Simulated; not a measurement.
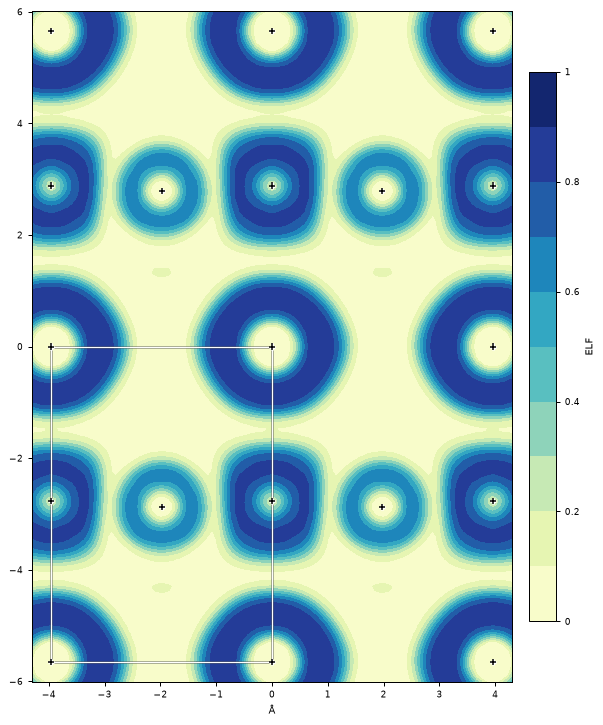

The ELF on a plane through atoms (crosses mark nuclei in the plane).

Method: DFT PBEsol, plane waves, PAW.

Candidates:
A. BaTiO3, a = 3.96 Å, b = 3.96 Å, c = 4.04 Å, α = 90.00°, β = 90.00°, γ = 90.00°. Space group P4mm; computed without spin polarisation.
B. Co, a = 2.46 Å, b = 2.46 Å, c = 3.97 Å, α = 90.00°, β = 90.00°, γ = 120.00°. Space group P6₃/mmc; a cell that goes back to a database of computed crystals (as listed there, or changed since), not necessarily the ambient phase; the program warned that a starting moment wasn't kept; spin-polarised.

Which system is this?

Answer. Candidate A: BaTiO3 on the (011̄) plane of the conventional cell, which holds Ba, Ti and O. Ba–O (2.77 Å): the ELF is about 0.15 at the midpoint: an ionic contact with no shared pair. Ti–O (1.98 Å): the ELF peaks at about 0.80 in the valence shell of O, 0.6 Å from its nucleus, and is about 0.20 at the midpoint: no shared electron pair shows on this line.

Cost: of two timed runs behind this (inputs of 2 to 5 atoms), the shorter took 59 s of wall time and the longer 7 min, on one thread of Arm Neoverse V2. The hosts were shared, so the times are rough. The program was a development build.
